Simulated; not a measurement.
Consider this structure.

```cif
data_structure
_symmetry_space_group_name_H-M 'P 1'
_symmetry_Int_Tables_number 1
_cell_length_a 3.7792
_cell_length_b 3.7792
_cell_length_c 3.7792
_cell_angle_alpha 90.000
_cell_angle_beta 90.000
_cell_angle_gamma 90.000
_cell_volume 53.98
loop_
_atom_site_label
_atom_site_type_symbol
_atom_site_fract_x
_atom_site_fract_y
_atom_site_fract_z
_atom_site_occupancy
Cu1 Cu 0.00000 0.50000 0.50000 1
Cu2 Cu 0.50000 0.00000 0.50000 1
Cu3 Cu 0.50000 0.50000 0.00000 1
Au1 Au 0.00000 0.00000 0.00000 1
```

> Characterise the structure given above.

Chemical formula Cu3Au. It takes space group Pm-3m (No. 221) on a primitive cubic lattice. Type of structure: Cu₃Au (L1₂) type. Cell content 3 Cu, 1 Au; Z = 1. Cu bonds to eight Cu and four Au in a cuboctahedral arrangement (2.67 Å to Cu, 2.67 Å to Au). Au is coordinated by twelve Cu in a cuboctahedral arrangement at 2.67 Å. The bonds build a three-dimensional framework.

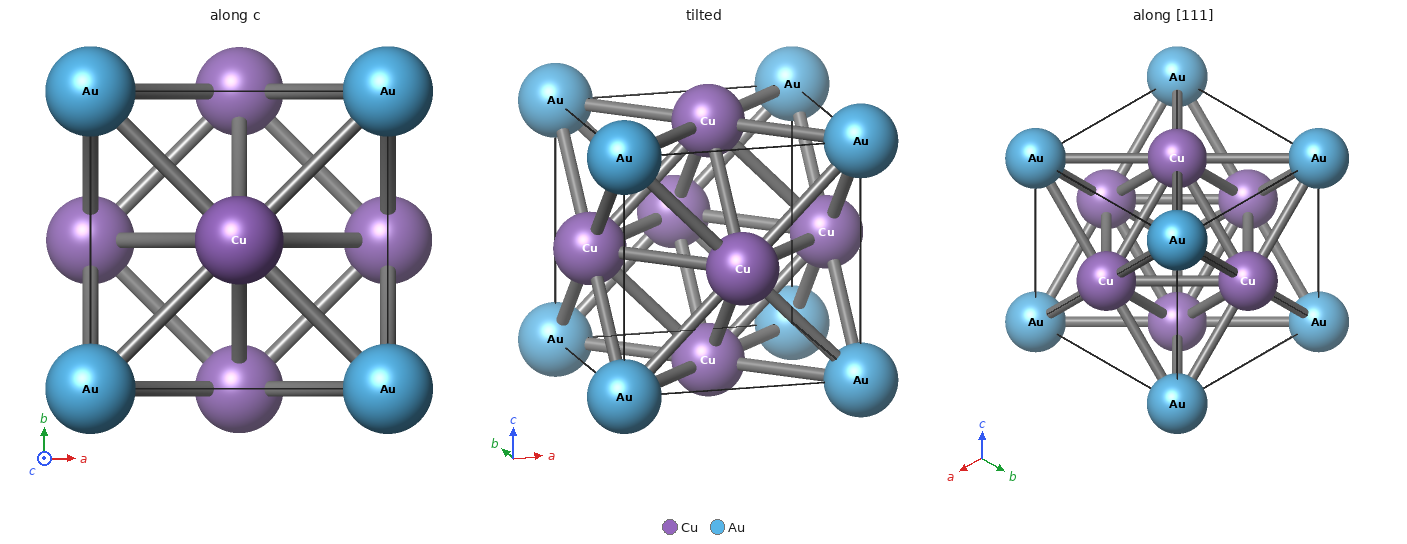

Ball-and-stick model, viewed along the c axis, slightly off an axis and along [111]. The parallelepiped is the conventional unit cell.

The structure was taken from a structure as deposited in the Crystallography Open Database. Earlier steps of the study, as a rule a relaxation of our own, may have changed the cell and positions, so they can lie some per cent off the listed ones. A calculation with the program used it as input.

The PBE single point with spin-orbit coupling behind this (4 atoms in its input) took 12 s of wall time on 4 threads of Intel Xeon 6975P-C (Granite Rapids), with a peak memory of 0.96 GiB. Launch command: `dft run input.yaml --threads 4 --pin off --max-ram 7168MiB --backend cpu --events-out ev --progress --plain --runs-dir out`. The host was shared with other jobs. The program was a development build.
